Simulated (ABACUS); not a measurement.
# WN2: 7 runs along one coordinate

System: WN2 (R-3m, 3 atoms in the cell).
Method: Kohn-Sham DFT of a periodic cell, PBE, PseudoDojo NC SR 0.4.1 PBE standard, no spin polarisation (ABACUS 3.10.1).

The 7 runs differ only in the geometry, by an even scaling of the cell at fixed fractional positions. The structure derives from an entry of the Crystallography Open Database.

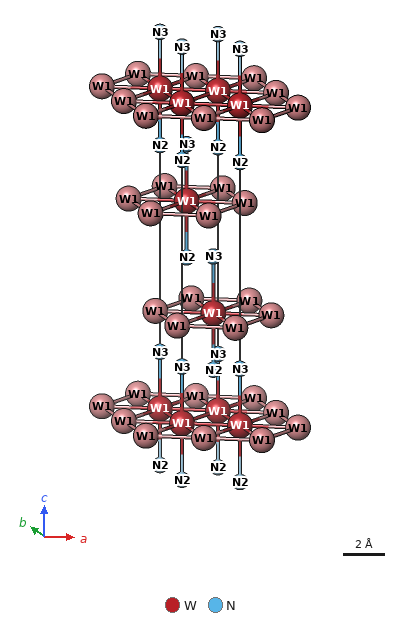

Figure 1. The structure of run 4 (ball-and-stick view of the cell 3 times as large as that of the calculation, set on its symmetry axes, seen slightly off an axis; neighbours outside the cell are drawn fainter; atoms are numbered from 1 in the order of the input).

**The input of run 4**
```
INPUT_PARAMETERS
suffix              WN2
calculation         scf
basis_type          lcao
pseudo_dir          ./
orbital_dir         ./
symmetry            1
dft_functional      pbe
ecutwfc             100
pseudo_rcut         10
nspin               1
nbands              16
ks_solver           genelpa
smearing_method     fd
smearing_sigma      0.00367493
scf_thr             1e-07
scf_nmax            100
mixing_type         broyden
mixing_beta         0.7
cal_force           1
cal_stress          1
out_mul             1
out_chg             1
out_pot             2
out_elf             1
```

**File STRU of run 4**
```
ATOMIC_SPECIES
W 183.8400 W.upf
N 14.0070 N.upf

NUMERICAL_ORBITAL
W_confined-atom_7au_3s2p2d1f.orb
N_confined-atom_6au_2s2p1d.orb

LATTICE_CONSTANT
1.8897261246

LATTICE_VECTORS
1.4450000000 0.8342711390 5.4666666667
-1.4450000000 0.8342711390 5.4666666667
0.0000000000 -1.6685422780 5.4666666667

ATOMIC_POSITIONS
Direct

W
0.0
1
0.0000000000 0.0000000000 0.0000000000 1 1 1

N
0.0
2
0.8230000000 0.8230000000 0.8230000000 1 1 1
0.1770000000 0.1770000000 0.1770000000 1 1 1
```

**File KPT of run 4**
```
K_POINTS
0
Gamma
11 11 11 0 0 0
```

Command:
```bash
OMP_NUM_THREADS=1 mpirun -np 4 abacus > log
```

Lattice vectors (Å) and fractional positions of run 4:
```
   1.445000    0.834271    5.466667
  -1.445000    0.834271    5.466667
   0.000000   -1.668542    5.466667
W   0.000000  0.000000  0.000000
N   0.823000  0.823000  0.823000
N   0.177000  0.177000  0.177000
```

Run 5 differs from it as follows:
```diff
-out_chg             1
-out_pot             2
-out_elf             1
-1.4450000000 0.8342711390 5.4666666667
--1.4450000000 0.8342711390 5.4666666667
-0.0000000000 -1.6685422780 5.4666666667
+1.4545698153 0.8397962744 5.5028708123
+-1.4545698153 0.8397962744 5.5028708123
+0.0000000000 -1.6795925489 5.5028708123
```

**Results, with one run withheld**

```tsv
run	volume per atom (Å³)	free energy per atom, from the lowest run given (meV)	pressure (GPa)
1	12.390	0.00	−9.54
2	12.653	18.05	−12.35
3	12.917	40.50	−14.89
4	13.180	66.91	−17.17
5	13.444	?	?
6	13.708	129.97	−21.02
7	13.971	165.90	−22.63
```

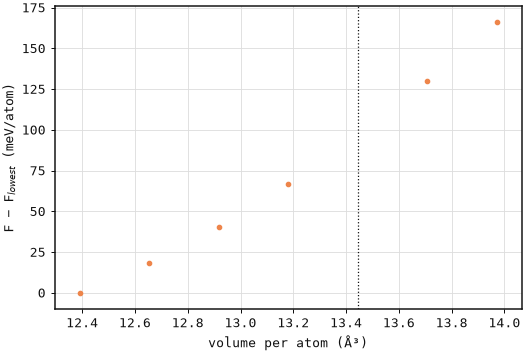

Figure 2. Free energy per atom of the runs given; the dotted line marks run 5.

Estimate the energy of run 5 from the others.

A cubic polynomial in V^(−2/3) (the Birch–Murnaghan form), fitted to the 6 runs given, misses them by at most 0.05 meV per atom. With x = V^(−2/3) − 0.17980 Å⁻², it reads F = 60.163 − 11354 x + 3.9143e+05 x² − 2.8497e+05 x³ (meV per atom). At run 5 it gives 96.83 meV per atom, and the run itself gives 96.86. The slope of the fit gives a pressure −dF/dV of −19.19 GPa there, and the run prints −19.20 GPa. The fit has no minimum inside this range.

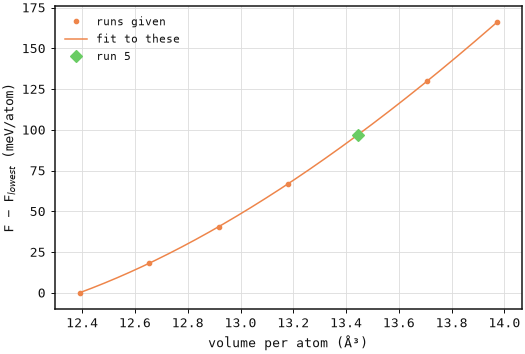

Figure 3. The fit and the withheld run.

**Some lines of the output (run 5)**
```
[...]
 E_Fermi        0.8428188328         11.4671385071
 E_Fermi        0.8419744224         11.4556497154
 E_Fermi        0.8424217988         11.4617365826
 E_Fermi        0.8424852872         11.4626003874
 E_Fermi        0.8424967250         11.4627560060
 E_Fermi        0.8424915555         11.4626856719
 E_Fermi        0.8424906500         11.4626733519
 E_Fermi        0.8424906709         11.4626736367
 E_KS(sigma->0) -192.5580303551      -2619.8864084858
 E_Fermi        0.8424907160         11.4626742495
 final etot is -2619.8955189 eV
 EFERMI = 11.46267425 eV
 TOTAL-PRESSURE: -191.992196 KBAR
 !FINAL_ETOT_IS -2619.8955188752156573 eV
```

Notes: Points of doubt noted for this run: home made orbitals. Spin–orbit coupling is left out, which matters for W.

Wall time of the runs with 3 atoms in the input: PBE equation of state (6 runs), 20 to 23 s each; PBE single point, 24 s. They ran on 4 MPI ranks of AMD EPYC 7B13 (Zen 3). Each time covers all that its run computed. The hosts were shared, so the times are rough.
